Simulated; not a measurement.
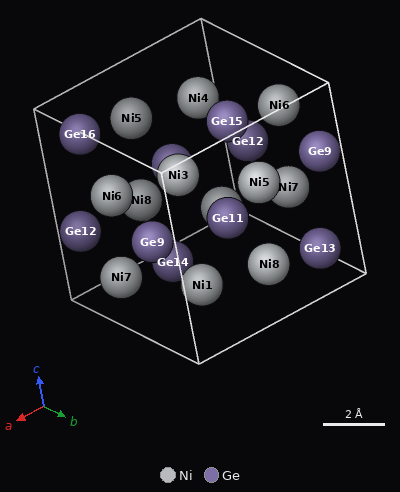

The structure as given in the input (spheres-only view of the cell of the calculation, seen at an oblique angle; atoms are numbered from 1 in the order of the input). An atom can appear more than once, as a periodic image.

## Geometry relaxation, with input and output: NiGe

System: NiGe (Pnma, 16 atoms in the cell).
Method: DFT PBEsol, scalar-relativistic, plane waves, PAW.

The structure derives from an entry of the Crystallography Open Database. The run did not end well. It belongs to a series of runs on one base structure; here: 0 of 8 Ni sites taken by Pd, cell and atoms relaxed. Figures and captions count atoms from 1; the log counts them from 0 in places.

**Input**
```yaml
crystal:
  lattice:
    - [-5.3107948191, -3.4400167641, 0.0]
    - [5.3107948191, -3.4400167641, 0.0]
    - [0.0, 3.4400167641, 5.7392574632]
  atoms:
    - { symbol: Ni, position: [0.7229423907, 0.7159289254, 0.1888713161], spin: 2.0 }
    - { symbol: Ni, position: [0.2229423907, 0.2159289254, 0.1888713161], spin: 2.0 }
    - { symbol: Ni, position: [0.7770576093, 0.7840710746, 0.8111286839], spin: 2.0 }
    - { symbol: Ni, position: [0.2770576093, 0.2840710746, 0.8111286839], spin: 2.0 }
    - { symbol: Ni, position: [0.4659289254, 0.9729423907, 0.6888713161], spin: 2.0 }
    - { symbol: Ni, position: [0.9659289254, 0.4729423907, 0.6888713161], spin: 2.0 }
    - { symbol: Ni, position: [0.0340710746, 0.5270576093, 0.3111286839], spin: 2.0 }
    - { symbol: Ni, position: [0.5340710746, 0.0270576093, 0.3111286839], spin: 2.0 }
    - { symbol: Ge, position: [0.0133770774, 0.8250196264, 0.5883967038] }
    - { symbol: Ge, position: [0.5133770774, 0.3250196264, 0.5883967038] }
    - { symbol: Ge, position: [0.4866229226, 0.6749803736, 0.4116032962] }
    - { symbol: Ge, position: [0.9866229226, 0.1749803736, 0.4116032962] }
    - { symbol: Ge, position: [0.0750196264, 0.7633770774, 0.0883967038] }
    - { symbol: Ge, position: [0.5750196264, 0.2633770774, 0.0883967038] }
    - { symbol: Ge, position: [0.4249803736, 0.7366229226, 0.9116032962] }
    - { symbol: Ge, position: [0.9249803736, 0.2366229226, 0.9116032962] }
basis:
  ecutwfc: 420
kpoints:
  mp_grid: { grid: [8, 8, 8] }
hamiltonian:
  xc: pbesol
scf:
  occupations: { method: gaussian, width: 0.1 }
output:
  forces: true
  stress: true
  eigenvalues: true
  populations: true
magnetization:
  spin_polarized: true
relax:
  adjacent_minimum: "off"
  f_tol: 0.015
  max_steps: 60
  cell: { stress_tol: 0.15 }
```

Hardware: 2 threads of Arm Neoverse V2, 24 GiB of memory available, shared host.

Run as:
```bash
dft run input.yaml --threads 2 --pin off --max-ram 5120MiB --backend cpu --events-out ev --progress --plain --runs-dir out
```

**Log**
```
Engine: dft, aarch64-unknown-linux-gnu
Pseudopotentials: kind: paw
Pseudopotential: Ni, paw, valence charge 18, recommended cutoff 420 eV (normal), Ni.paw
Pseudopotential: Ge, paw, valence charge 14, recommended cutoff 420 eV (normal), Ge.paw
Functional definition: PBEsol
  exchange = pbesol_x
  correlation = pbesol_c
Crystal: 16 atoms, lattice volume = 209.704 Å³
Basis set: ecut = 420 eV, 4093 PW (Γ), exchange–correlation on 90×90×90 points (8 copies of the dense FFT grid, shifted against one another)
Bands: 164, of which v1, the nominal top of the filled ones, is band 128 counted from 1 (127 counted from 0)
Symmetry: 16 space group operations
Space group: Pnma (ITA 62), of the structure as read, at distance tolerance 5.9e-5 Å
Magnetic group: BNS 62.441 (UNI 539), of the structure as read, at distance tolerance 5.9e-5 Å
k-points: 95 of 512
Non-local potential: Ni, projectors of the file, l = 0: 3, l = 1: 2, l = 2: 3, l = 3: 1
Non-local potential: Ge, projectors of the file, l = 0: 2, l = 1: 2, l = 2: 3, l = 3: 1
PAW form: soft (Blöchl's): semilocal exchange-correlation on the pseudo side does not see the compensation charge
PAW frozen core: Ni, regenerated for the run's functional, and the local potential with it (the file was generated under x = pbe(κ = 0.804, μ = 0.2195149727645171), c = pbe(β = 0.06672455060314922))
PAW frozen core: Ge, regenerated for the run's functional, and the local potential with it (the file was generated under x = pbe(κ = 0.804, μ = 0.2195149727645171), c = pbe(β = 0.06672455060314922))
PAW one-centre angular grid: Ni, 590 points (default); XC on 64 Gauss nodes
PAW one-centre angular grid: Ge, 590 points (default); XC on 64 Gauss nodes
Initial density: superposition of atomic densities (chi_scale 0.1, normalization cell)
Starting moments: Σ|m| = 16 μB on 8 of 16 sites
Initial wavefunctions: pseudopotential atomic-orbital guess
Functional: x = pbesol(κ = 0.804, μ = 0.12345679012345678), c = pbesol(β = 0.046)
iter 1 solved again at ethr=1.87e-3 eV; its pass at ethr=3.10e-3 eV (dr2=4.79e0 eV) is discarded
SCF iter   1: F=—  HF=-80453.411982 eV  |F-HF|=—  |Δ(HF+E_count)|=         —  Δρ=9.89e-2 (↑9.89e-2 ↓5.42e-2)  dr2=4.83e0  dr2_m=1.03e1  M=6.923 μB ∫|m|=9.879 μB  β_m=0.30  ethr=1.87e-3  ⟨swp⟩=2.1  Hψ=135710  notcnv=0
Mixer restart at iter 1: flushing history
preconditioner: auto → Kerker (q_TF=auto, 2.821 Å⁻¹)  [metal: Δε(μ)=0.002 eV  Ē_g=17.987 eV  σ=0.100 eV  W_gap=0.01  n_scr=70 (ndim 8)  ℏωp=35.5 eV  f_vac=0.000  D(μ)=14.65/eV (n_scr^D=162)]
spin=Collinear: Kerker preconditioning applied to the charge; magnetization (m = ρ↑ − ρ↓) channel mixes plain (no charge-response kernel on spin).
SCF iter   2: F=—  HF=-80454.810610 eV  |F-HF|=—  |Δ(HF+E_count)|=    1.40e0  Δρ=9.08e-2 (↑6.18e-2 ↓9.08e-2)  dr2=3.03e0  dr2_m=1.08e1  M=4.948 μB ∫|m|=8.051 μB  β_m=0.65  ethr=1.87e-3  ⟨swp⟩=2.0  Hψ=45819  notcnv=0
SCF iter   3: F=—  HF=-80466.467406 eV  |F-HF|=—  |Δ(HF+E_count)|=    1.17e1  Δρ=7.99e-2 (↑4.16e-2 ↓7.99e-2)  dr2=4.39e0  dr2_m=6.90e0  M=3.090 μB ∫|m|=5.588 μB  β_m=0.25  ethr=1.18e-3  ⟨swp⟩=2.0  Hψ=44150  notcnv=0  defer=4862
SCF iter   4: F=—  HF=-80471.147917 eV  |F-HF|=—  |Δ(HF+E_count)|=    4.68e0  Δρ=4.61e-2 (↑4.01e-2 ↓4.61e-2)  dr2=1.06e0  dr2_m=3.46e0  M=2.063 μB ∫|m|=3.954 μB  β_m=0.56  ethr=1.18e-3  ⟨swp⟩=2.4  Hψ=41055  notcnv=0  defer=4862
SCF iter   5: F=—  HF=-80472.855901 eV  |F-HF|=—  |Δ(HF+E_count)|=    1.71e0  Δρ=2.33e-2 (↑1.62e-2 ↓2.33e-2)  dr2=1.82e0  dr2_m=5.06e-2  M=-0.293 μB ∫|m|=0.423 μB  β_m=0.82  ethr=4.13e-4  ⟨swp⟩=3.0  Hψ=55989  notcnv=0  defer=4870
SCF iter   6: F=—  HF=-80473.671244 eV  |F-HF|=—  |Δ(HF+E_count)|=   8.15e-1  Δρ=1.91e-2 (↑1.24e-2 ↓1.91e-2)  dr2=1.34e0  dr2_m=2.78e-2  M=-0.214 μB ∫|m|=0.377 μB  β_m=0.91  ethr=4.13e-4  ⟨swp⟩=2.1  Hψ=38908  notcnv=0  defer=4878
SCF iter   7: F=—  HF=-80473.729184 eV  |F-HF|=—  |Δ(HF+E_count)|=         —  Δρ=1.08e-2 (↑1.63e-3 ↓1.08e-2)  dr2=1.60e-1  dr2_m=6.73e-2  M=-0.025 μB ∫|m|=0.078 μB  β_m=0.91  ethr=4.13e-4  ⟨swp⟩=2.0  Hψ=39353  notcnv=0  defer=4877
Mixer restart at iter 7: flushing history
SCF iter   8: F=—  HF=-80473.837723 eV  |F-HF|=—  |Δ(HF+E_count)|=   1.09e-1  Δρ=1.06e-2 (↑1.06e-2 ↓8.46e-3)  dr2=3.98e-1  dr2_m=2.30e-3  M=-0.004 μB ∫|m|=0.021 μB  β_m=0.70  ethr=6.24e-5  ⟨swp⟩=2.0  Hψ=62189  notcnv=0  defer=4881
SCF iter   9: F=—  HF=-80473.733356 eV  |F-HF|=—  |Δ(HF+E_count)|=   1.04e-1  Δρ=4.33e-3 (↑2.09e-3 ↓4.33e-3)  dr2=6.23e-2  dr2_m=2.52e-3  M=-0.005 μB ∫|m|=0.023 μB  β_m=0.64  ethr=6.24e-5  ⟨swp⟩=2.0  Hψ=57439  notcnv=0  defer=4854
SCF iter  10: F=—  HF=-80473.723672 eV  |F-HF|=—  |Δ(HF+E_count)|=   9.68e-3  Δρ=1.12e-3 (↑4.06e-4 ↓1.12e-3)  dr2=4.43e-3  dr2_m=2.73e-4  M=-0.001 μB ∫|m|=0.009 μB  β_m=0.56  ethr=2.43e-5  ⟨swp⟩=1.7  Hψ=37572  notcnv=0  defer=4866
SCF iter  11: F=—  HF=-80473.722540 eV  |F-HF|=—  |Δ(HF+E_count)|=   1.13e-3  Δρ=1.84e-4 (↑1.84e-4 ↓9.32e-5)  dr2=9.96e-5  dr2_m=9.19e-6  M=-0.000 μB ∫|m|=0.003 μB  β_m=0.78  ethr=1.73e-6  ⟨swp⟩=2.3  Hψ=43188  notcnv=0  defer=4885
SCF iter  12: F=—  HF=-80473.722652 eV  |F-HF|=—  |Δ(HF+E_count)|=   1.11e-4  Δρ=2.14e-4 (↑2.14e-4 ↓1.89e-4)  dr2=2.12e-4  dr2_m=2.92e-7  M=-0.000 μB ∫|m|=0.000 μB  β_m=0.78  ethr=3.89e-8  ⟨swp⟩=2.8  Hψ=52055  notcnv=0  defer=4885
SCF iter  13: F=—  HF=-80473.722618 eV  |F-HF|=—  |Δ(HF+E_count)|=   3.34e-5  Δρ=2.30e-5 (↑2.30e-5 ↓1.33e-5)  dr2=1.78e-6  dr2_m=5.27e-8  M=-0.000 μB ∫|m|=0.000 μB  β_m=0.89  ethr=3.89e-8  ⟨swp⟩=2.0  Hψ=39323  notcnv=0  defer=4879
SCF iter  14: F=—  HF=-80473.722618 eV  |F-HF|=—  |Δ(HF+E_count)|=   2.19e-7  Δρ=4.48e-6 (↑3.50e-6 ↓4.48e-6)  dr2=1.43e-7  dr2_m=7.21e-10  M=-0.000 μB ∫|m|=0.000 μB  β_m=0.95  ethr=6.94e-10  ⟨swp⟩=2.7  Hψ=53836  notcnv=0  defer=4879
SCF iter  15: F=—  HF=-80473.722618 eV  |F-HF|=—  |Δ(HF+E_count)|=   1.65e-8  Δρ=9.74e-7 (↑6.40e-7 ↓9.74e-7)  dr2=5.13e-9  dr2_m=1.76e-10  M=0.000 μB ∫|m|=0.000 μB  β_m=0.97  ethr=5.60e-11  ⟨swp⟩=2.0  Hψ=39898  notcnv=0  defer=4879
SCF iter  16: F=-80473.722618 eV  HF=-80473.722618 eV  |F-HF|=1.59e-9  |Δ(HF+E_count)|=  4.22e-10  Δρ=6.05e-7 (↑5.17e-7 ↓6.05e-7)  dr2=1.93e-9  dr2_m=4.57e-12  M=0.000 μB ∫|m|=0.000 μB  ethr=2.01e-12  ⟨swp⟩=7.9  Hψ=135691  notcnv=0
WARN: the starting moments were not kept: the SCF closed with an absolute magnetisation of 2.2e-6 μB, where they sum to 16 μB in size (8 sites). That is at most 0.1 of that sum. Measured as dr2_m measures the in/out step, that magnetisation stands 1.1e-12 eV from none, at or under the dr2_threshold of 1.0e-7 eV: it is no larger than a step whose dr2_m would equal this threshold. The system may hold no moment; this SCF shows only that its start led to no more than that. To try another start: raise the starting moments (crystal.atoms[].spin, magnetization.per_species, magnetization.initial_magnetization, or on a non-collinear deck that types none of these the spinor_matrix: blocks that start its atoms; where the total moment is fixed, keep their sum and leave initial_magnetization as it is; typed ones take the place of any that the run laid by itself, positive ones on a crystal's lanthanoids without a Hubbard term where scf.initial_density.shell_occupations: [] is typed) or, if the notice of its spin-set hold's release reads "site moments contracting" or "site moments show no strong build", lengthen the hold (scf.mixing.spin_hold: { on: { confirm: 4 } }). Each may lead to a state that holds a moment. A second SCF, from the converged charge density, with the starting moments and any scf.initial_density.shell_occupations laid on it anew, would have followed, and was not run: the deck does not ask for one (magnetization.retry_lost_moments is false, the default). To let it run, set magnetization.retry_lost_moments: true and run the deck again, where that key's refused combinations let it; where memory then withholds it, that run's warning says so.
SCF 1 converged in 16 iterations: F = -80473.722618 eV  dr2 = 1.93e-9
  greatest PAW one-centre occupation: 1.001 electrons in one spin orbital (limit 2), on the Ni atom at site 7 (counted from 0), in its partial waves of l = 1
relax step   1: F+E_penalty+E_count = -80473.72261797 eV  Δ(F+E_penalty+E_count) = +0.000e0 eV  max|allowed force component| = 1.145e-2 eV/Å  Δτ_max = 0.0000 Å  P = -0.029 GPa  Ω = 209.704 Å³  (16 SCF iters, dr2 threshold 1.00e-7 eV, accepted)
```

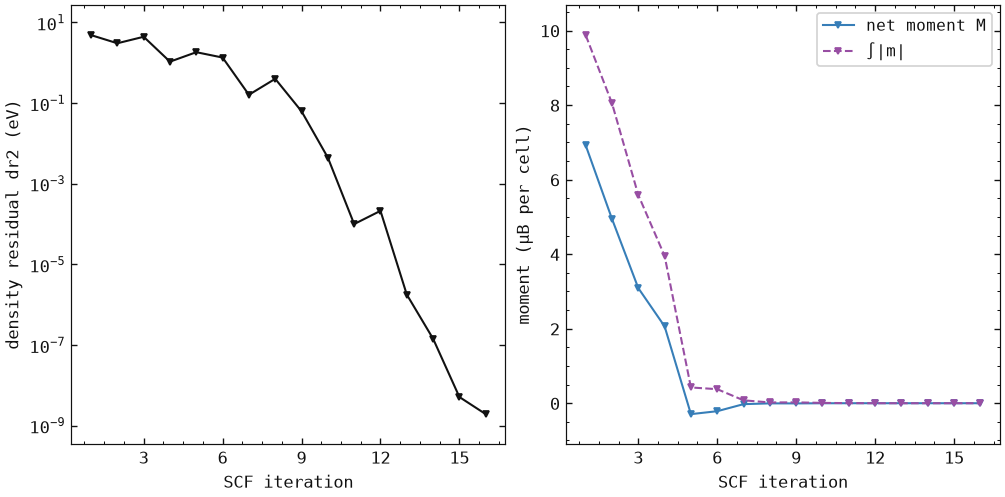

Convergence of the self-consistent field: density residual dr2 and magnetic moment against the SCF iteration. The run ended after 16 iterations. The net moment goes from 6.9 to 0.0 μB per cell, and ∫|m| falls to zero.

```
Crystal: 16 atoms, lattice volume = 209.692 Å³
Initial density: handed on by an earlier stage of this run
Starting moments: Σ|m| = 16 μB on 8 of 16 sites; this step starts from the density that it was given
Initial wavefunctions: those handed on with the density
```

**What the run reported**

```csv
quantity,value
outcome,stopped at the time limit
space group (tolerance 0.01 Å),Pnma (62)
wall time,8.5 min (CPU time 17 min)
peak memory,3.7 GiB
```

The run was cut off by its time limit, so the output is incomplete. The program warns: starting moments were lost or changed.
